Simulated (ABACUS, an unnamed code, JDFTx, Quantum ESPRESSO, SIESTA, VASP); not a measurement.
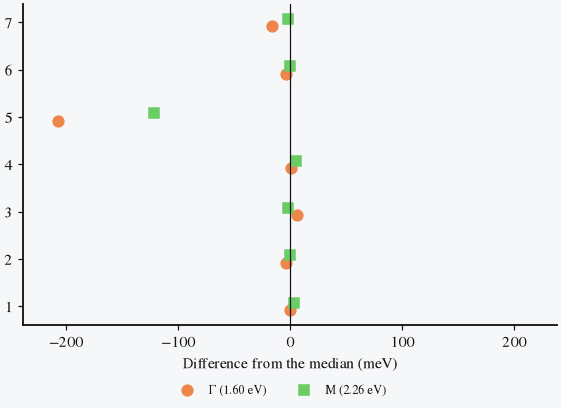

Direct gap at each named k point, for ZrS2, space group P1 (No. 1), 3 atoms in the cell, atoms moved at random, drawn with an rms of 0.05 Å; a = 3.69 Å, b = 3.69 Å, c = 6.04 Å, α = 90.00°, β = 90.00°, γ = 120.00°. Seven runs by six programs used PBE (no spin polarisation, no spin-orbit coupling) on the same cell and 8×8×5 k mesh. The plot shows each result less the median of the plane-wave and all-electron runs, which the legend gives. In reduced coordinates of the cell that was run, M is (0.5, 0, 0). The smallest gap over all k points computed is less than these values: 0.94 eV in ABACUS, from the valence top at a point off the named ones to the conduction bottom at a point off the named ones.

Question: The programs are ABACUS, ABACUS LCAO, unnamed-code LAPW, JDFTx, Quantum ESPRESSO, SIESTA and VASP. Which number lies farthest out, and which program is it likely to be?

Answer: Number 5, off by −207 meV at Γ; it is SIESTA (local basis). The numbers: 1 unnamed-code LAPW; 2 ABACUS; 3 VASP; 4 Quantum ESPRESSO; 5 SIESTA; 6 JDFTx; 7 ABACUS LCAO.

The plane-wave and all-electron programs (ABACUS, VASP, unnamed-code LAPW, JDFTx and Quantum ESPRESSO) agree within 11 meV at these points.

| program | kind | valence electrons | Γ (eV) | M (eV) |
| --- | --- | --- | --- | --- |
| unnamed-code LAPW | all-electron | – | 1.601 | 2.263 |
| ABACUS | plane waves | 24 | 1.597 | 2.260 |
| VASP | plane waves | 24 | 1.607 | 2.258 |
| Quantum ESPRESSO | plane waves | 24 | 1.602 | 2.265 |
| SIESTA | local basis | 24 | 1.394 | 2.139 |
| JDFTx | plane waves | 24 | 1.597 | 2.260 |
| ABACUS LCAO | local basis | 24 | 1.585 | 2.258 |

Settings. all-electron LAPW, Fermi-Dirac smearing of 0.05 eV (unnamed code). PseudoDojo NC SR 0.4.1 PBE standard, 898 eV cutoff, Fermi-Dirac smearing of 0.05 eV (ABACUS). VASP PAW PBE potentials, release 64 (Zr_sv, S), 520 eV cutoff, Fermi-Dirac smearing of 0.05 eV (VASP). SSSP 1.3 efficiency PBE, 748 eV cutoff, Fermi-Dirac smearing of 0.05 eV (Quantum ESPRESSO). PseudoDojo 0.4 standard (PBE files), DZP (energy shift 0.002 Ry) basis, Fermi-Dirac smearing of 0.05 eV (SIESTA). PseudoDojo-SR-PBE-0.5-standard, 898 eV cutoff, Fermi-Dirac smearing of 0.05 eV (JDFTx 1.7.0 (patched build)). PseudoDojo NC SR 0.4.1 PBE standard, DZP LCAO (the cutoffs set its grid) basis, Fermi-Dirac smearing of 0.05 eV (ABACUS).

LDA, GGA and most meta-GGA functionals understate gaps. The cell is a database's computed one. ABACUS LCAO and SIESTA: the basis of atomic orbitals isn't converged, which shifts gaps and empty levels. ABACUS LCAO: the atomic orbitals were generated for these runs and aren't a published set.

Wall times with 3 atoms in the input: PBE single point in the unnamed code, 1.8 min on 2 threads. The hosts were shared with other jobs. The unnamed code was a development build. Quantum ESPRESSO was version 7.5.
